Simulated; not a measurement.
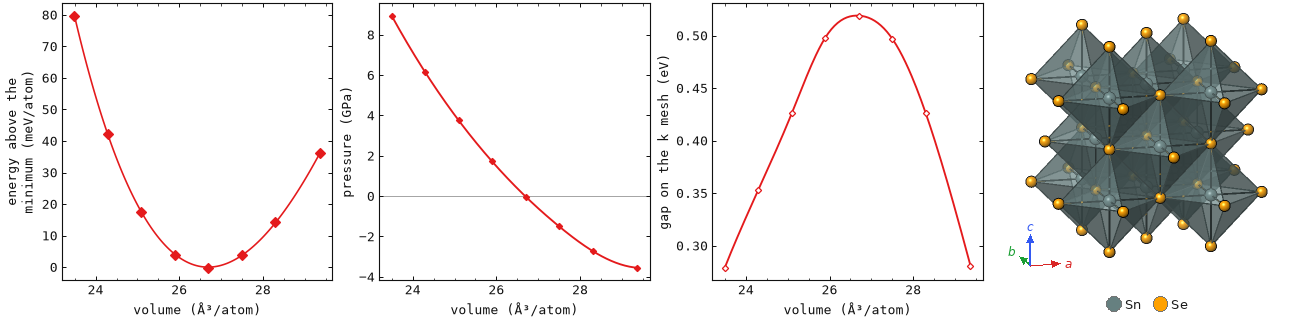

**Figure.** Energy above the minimum, pressure and gap on the k mesh against volume for SnSe, space group Fm-3m (No. 225). The conventional cell is drawn beside the plot.

A third-order Birch–Murnaghan fit gives V0 = 26.69 Å³/atom, B0 = 52.1 GPa and B′ = 4.8. The energy above the minimum is 79.7 meV/atom at volume 23.494 Å³/atom and 36.2 meV/atom at 29.368 Å³/atom; the lowest computed point is at volume 26.698 Å³/atom (−0.2 meV/atom), in a single well. The pressure falls from 8.95 GPa at volume 23.494 Å³/atom to −3.55 GPa at 29.368 Å³/atom, and changes sign near 26.7 Å³/atom. The gap on the k mesh stays open and runs from 0.279 eV at volume 23.494 Å³/atom to 0.281 eV at 29.368 Å³/atom, with its largest value, 0.519 eV, at 26.698 Å³/atom.

Computed with an electronic-structure code: third-order Birch-Murnaghan fit to density functional energies at scaled volumes of the given relaxed cell, shape and atoms relaxed at each volume (as far as symmetry leaves them free); energies count from the fitted minimum; plane waves with PAW datasets, Γ-centred k mesh. Level: PBE with D3(BJ), no spin polarisation.

wave cutoff 420 eV; k mesh 10×10×10; occupations Gaussian; smearing width 0.02 eV.

The given structure:
```
CELL_PARAMETERS angstrom
0.00000 2.98877 2.98877
2.98877 0.00000 2.98877
2.98877 2.98877 0.00000
ATOMIC_POSITIONS crystal
Sn 0.00000 0.00000 0.00000
Se 0.50000 0.50000 0.50000
```

Keep in mind: a crossing between the sampled k points may be missed.

Wall times with 2 atoms in the input, where recorded: PBE+D3(BJ) single point (7 runs), 2.2 to 3.2 s each; PBE+D3(BJ) cell relaxation, 12 s. They ran on one thread of Arm Neoverse V2. Launch command: `dft run input.yaml --threads 1 --pin off --max-ram 2560MiB --backend cpu --events-out ev --progress --plain --runs-dir out`. The times give a sense of scale, and aren't a controlled comparison. The hosts were shared, so the times are rough. The program was a development build.
